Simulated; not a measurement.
```xyz
16
Lattice="3.9222 0.0000 0.0000 0.0000 6.7969 0.0000 0.0000 0.0000 25.4253" Properties=species:S:1:pos:R:3 pbc="T T T"
P     0.0000    6.7958    7.4999
As    1.9611    3.4029    7.5020
Ga    0.0000    2.2201    8.2848
Ga    1.9611    5.7106    8.3174
P     1.9611    5.6642   10.7025
As    0.0000    2.2712   10.7046
Ga    1.9611    1.0885   11.4874
Ga    0.0000    4.5789   11.5199
P     0.0000    4.5325   13.9053
As    1.9611    1.1396   13.9071
Ga    0.0000    6.7538   14.6902
Ga    1.9611    3.4473   14.7228
P     1.9611    3.4009   17.1079
As    0.0000    0.0080   17.1099
Ga    1.9611    5.6221   17.8928
Ga    0.0000    2.3156   17.9253
```

Not relaxed (largest force component 0.8 eV/Å).

Method: DFT PBEsol, scalar-relativistic, plane waves, PAW.

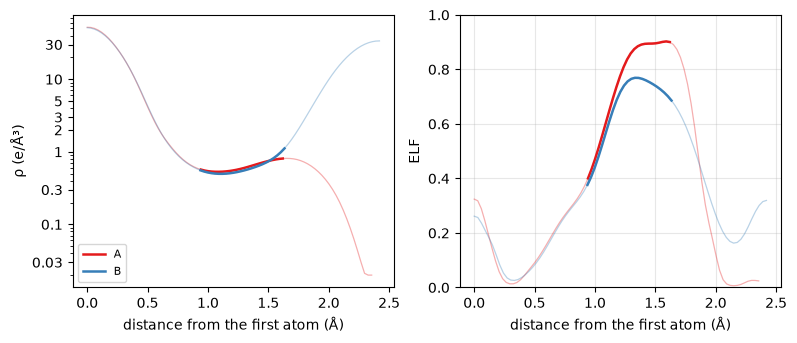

Ga2AsP (slab). Valence charge density (pseudo) and ELF along straight lines between neighbouring atoms. Thin, pale parts lie inside the atomic spheres.

The density is the valence pseudo-density of a PAW calculation; it isn't the true density close to the nuclei.

**Which curve belongs to which contact (Ga–As and Ga–P)? The first atom named is at distance zero.**

Curve A: Ga–P (2.36 Å): ρ at the midpoint is about 0.54 e/Å³; the ELF peaks at about 0.90 in the valence shell of P, 0.8 Å from its nucleus, and is about 0.75 at the midpoint. Curve B: Ga–As (2.42 Å): ρ is about 0.51 e/Å³ halfway; the ELF peaks at about 0.75 between the atoms.

Cost: the PBEsol single point behind this (16 atoms in its input) took 84 s (wall time) on 2 threads of Intel Xeon at 2.7 GHz, with a peak memory of 1.5 GiB. Command: `dft run input.yaml --threads 2 --pin off --max-ram 5120MiB --backend cpu --events-out ev --progress --plain --runs-dir out`. The host was shared, and the program was a development build.
